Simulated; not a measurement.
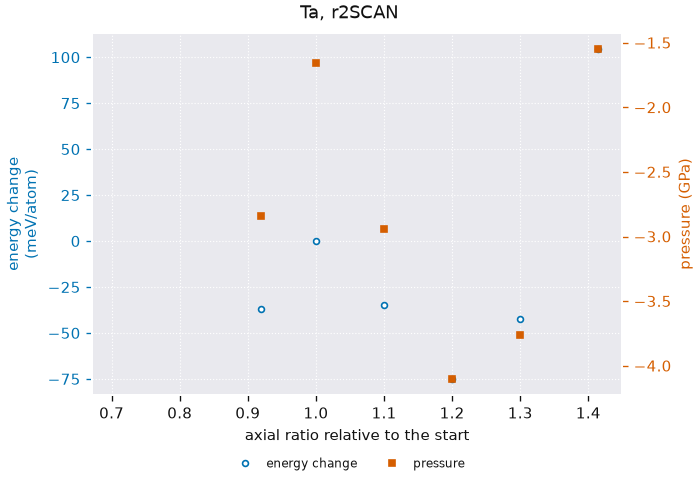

The picture above shows the energy change and pressure against relative axial ratio for Ta, space group Fm-3m (No. 225).

Structure:
```yaml
crystal:
  lattice:
    - [0.00000, 2.11000, 2.11000]
    - [2.11000, 0.00000, 2.11000]
    - [2.11000, 2.11000, 0.00000]
  atoms:
    - { symbol: Ta, position: [0.00000, 0.00000, 0.00000] }
```

Method: deformation of a crystal at fixed volume, lengths along the axis scaled against those across it, fractional coordinates fixed, by plane-wave density functional theory with PAW datasets, free energies less that of the undisturbed cell, pressure positive in compression; scalar-relativistic. Level: r2SCAN, no spin polarisation.

wave cutoff 500 eV; k mesh 22×22×22; occupations Gaussian; smearing width 0.15 eV; k shift (0, 0, 0) (mesh steps); start as given; path tetragonal; axis direction (0, 0, 1) (Cartesian unit vector).

The points at relative axial ratio 0.707, 0.780 and 0.850 are left out of the plot. What values does the calculation give there?

```
axial ratio relative to the start  energy change (meV/atom)  pressure (GPa)
                            0.707                      -228          -7.416
                            0.780                      -193          -6.695
                            0.850                      -118          -4.834
```

Caveats: reference crystal is not relaxed.

Timing: 9 of the runs behind this (r2SCAN single point) took 15 to 25 s of wall time each (median 16 s), on one thread of Intel Xeon at 2.5 GHz (Skylake/Cascade Lake) or Intel Xeon at 2.7 GHz. Launch command: `dft run input.yaml --threads 1 --pin off --max-ram 2560MiB --backend cpu --events-out ev --progress --plain --runs-dir out`. The hosts were shared with other jobs. The program was a development build.
